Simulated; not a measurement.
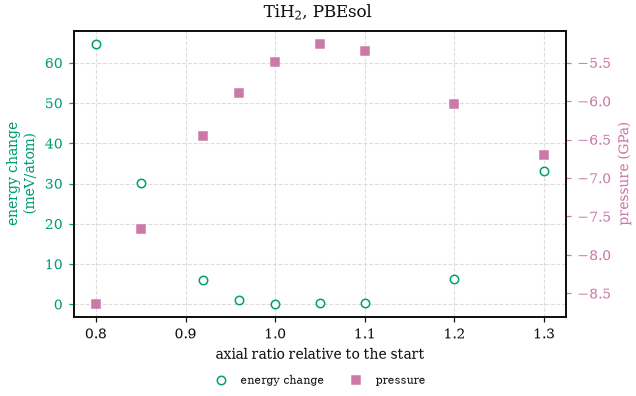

Method: deformation of a crystal at fixed volume, lengths along the axis scaled against those across it, fractional coordinates fixed, by plane-wave density functional theory with PAW datasets, free energies less that of the undisturbed cell, pressure positive in compression; scalar-relativistic. Level: PBEsol, no spin polarisation.

```tsv
setting	value
wave cutoff	420 eV
k mesh	24×24×24
occupations	Gaussian
smearing width	0.15 eV
k shift	(0, 0, 0) (mesh steps)
start	as given
path	tetragonal
axis direction	(0, 0, 1) (Cartesian unit vector)
```

Starting cell:
```xyz
3
Lattice="-1.5965 1.5965 2.1335 1.5965 -1.5965 2.1335 1.5965 1.5965 -2.1335" Properties=species:S:1:pos:R:3 pbc="T T T"
Ti    0.0000    0.0000    0.0000
H     0.0000    1.5965    1.0668
H     1.5965    0.0000    1.0668
```

Energy change and pressure against relative axial ratio for TiH₂, space group I4/mmm (No. 139).

The energy change is 64.76 meV/atom at relative axial ratio 0.80 and 33.03 meV/atom at 1.30; the lowest computed point is at relative axial ratio 1.00 (0.00 meV/atom). The pressure goes from −8.641 GPa at relative axial ratio 0.80 to −6.699 GPa at 1.30, not monotonically, with a high of −5.253 GPa at 1.05.

Note: reference crystal is not relaxed; the atomic fractions, and in a volume scan the shape, are frozen while scaling, which makes layered, chain and framework solids too stiff.

Timing: 9 of the runs behind this (PBEsol single point; inputs of 3 atoms) took 15 to 24 s of wall time each (median 16 s), on one thread of Arm Neoverse V1. Launch command: `dft run input.yaml --threads 1 --pin off --max-ram 2560MiB --backend cpu --events-out ev --progress --plain --runs-dir out`. The hosts were shared, and the program was a development build.
